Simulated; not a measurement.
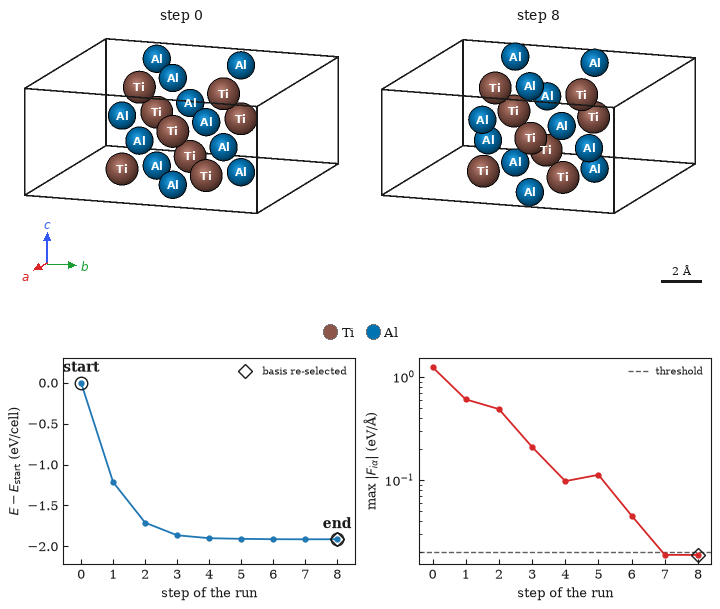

First and last geometry of a relaxation of a wire of composition TiAl, with the history of the run. A spheres-only model of the cell of the calculation, with the vacuum cut short, seen slightly off an axis.

Case: wire along [1 1 1], 16 atoms a period.

Computed with DFT PBE, scalar-relativistic, plane waves, PAW. Settings: plane-wave cutoff 420 eV; k-point mesh 1 × 1 × 10; occupations gaussian; smearing width 0.05 eV; no spin polarisation; cell relaxed at fixed a, b, alpha, beta, gamma; force threshold 0.02 eV/Å; at most 45 steps.

**What do the curves and the structures tell?**

It converged. The largest moves relative to the centre of the atoms, 0.45 Å, are those of Al atoms. By element the largest moves are Al 0.45 Å, Ti 0.38 Å. Along the periodic axis the drawn cell goes c 5.519 → 5.467 Å (−0.9 %). Among the contacts that change: Ti–Ti 3.186 → 2.575 Å, Al–Al 3.186 → 2.798 Å, Ti–Ti 3.186 → 2.834 Å, Ti–Ti 3.186 → 2.908 Å. New near contacts form, among them: Ti–Ti (3.19 → 2.58 Å). Among the angles between lasting bonds that change: Ti–Al–Ti 180.0° → 154.5°, Al–Ti–Al 70.5° → 91.3°, Ti–Al–Ti 109.5° → 93.2°. Over 7 accepted moves (8 points after the start) the energy falls by 1.913 eV per cell of the calculation. Largest force component: 1.2 eV/Å at the start, 0.019 eV/Å at the end. At 1 point the geometry stayed and the basis and grid were re-selected for the new cell (energy shift of 0.5 meV per cell of the calculation at most each time). The run took 2 min on 4 threads of Arm Neoverse V2, on a shared host, peak memory 2.5 GiB.

Limits of the set-up: the k-point mesh may be coarse for a cell with partly filled bands.
